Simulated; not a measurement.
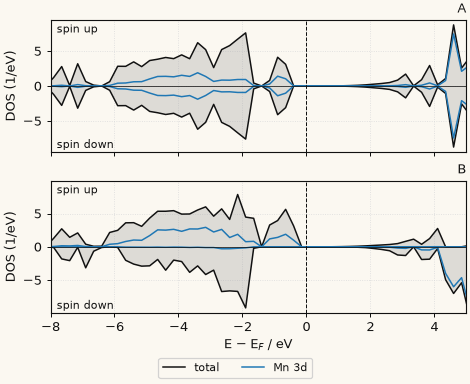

Spin-resolved densities of states of MnSnO3, space group R-3 (No. 148), 10 atoms in the cell, a database entry, rescaled, in two magnetic states on the same cell (spin down negative; each from its own Fermi level). Computed with an electronic-structure code: DFT with PBE, PAW plane waves, Ueff = 3.75 eV on Mn d, spin-polarised, 4×4×4 k mesh.

Which panel is which state: ferromagnetic and antiferromagnetic?

A is antiferromagnetic (net moment 0.0 μB, local moments 9.8 μB in all, gap 1.15 eV); B is ferromagnetic (net moment 10.0 μB, local moments 10.0 μB in all, gap 0.88 eV). Unequal spin channels mark a net moment; equal ones mean that moments cancel or are absent.

Which of these states is lowest in energy?

The two lowest lie within 4 meV an atom, the antiferromagnetic one lower, which is too close to call at this level.

The atoms aren't at rest in this cell (largest force 0.3 eV/Å), so the relaxed material can differ.

Run times: of two timed runs behind this (inputs of 10 atoms), the shorter needed 73 s of wall time and the longer 93 s, on 2 threads (processor not recorded). The program was a development build.
